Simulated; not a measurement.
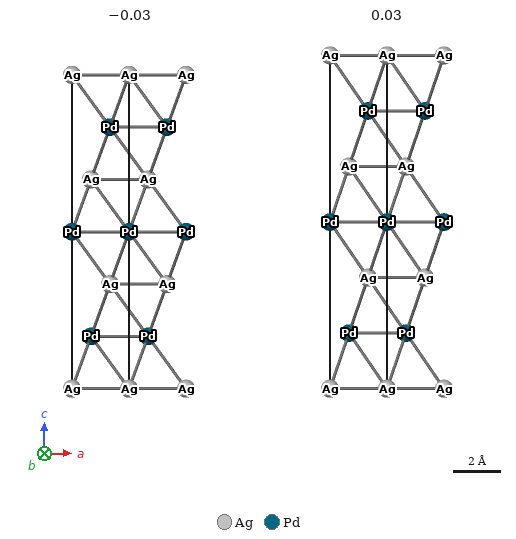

Solid AgPd (set up in R-3m), under strain along c alone (the other axes held, atoms fixed by symmetry), with energies (extrapolated to zero smearing) counted from the relaxed crystal, which is the row at zero. The picture shows the first and the last member. A ball-and-stick model of the cell of the calculation, repeated 2 × 1 × 1 with one cell outlined, seen along the b axis.

Computed with an electronic-structure code: DFT PBE, scalar-relativistic, plane waves, PAW. Set-up: plane-wave cutoff 420 eV; k-point mesh 15 × 15 × 4; occupations gaussian; smearing width 0.1 eV; no spin polarisation.

```
strain  energy (meV/atom)  a (Å)   c (Å)
 −0.03              10.95  2.850  13.586
 −0.02               4.69  2.850  13.726
 −0.01                  ?      ?       ?
   0.0               0.00  2.850  14.007
  0.01               1.09  2.850  14.147
  0.02               4.18  2.850  14.287
  0.03               9.09  2.850  14.427
```

> Fill in the missing row.

A parabola through three neighbouring rows (−0.03, −0.02, 0.0) gives, with Lagrange weights, (−0.3333)(10.95) + (1.0000)(4.69) + (0.3333)(0.00) = 1.04 meV/atom. The calculation gives 1.12 meV/atom (a = 2.850 Å, c = 13.867 Å). The estimate is 0.08 meV/atom too low. From the first member to the last: Ag–Pd 2.799 → 2.914 Å.

The whole series:

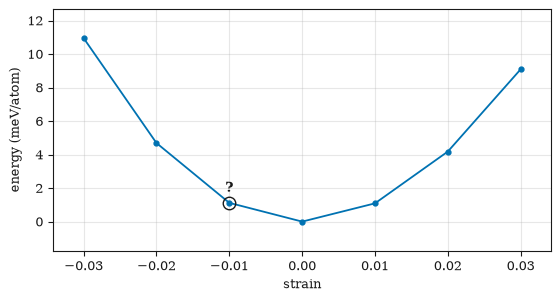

Timing: 7 of the runs behind this (PBE single point; inputs of 6 atoms) took 30 to 32 s of wall time each (median 31 s), on one thread (processor not recorded). The program was a development build.
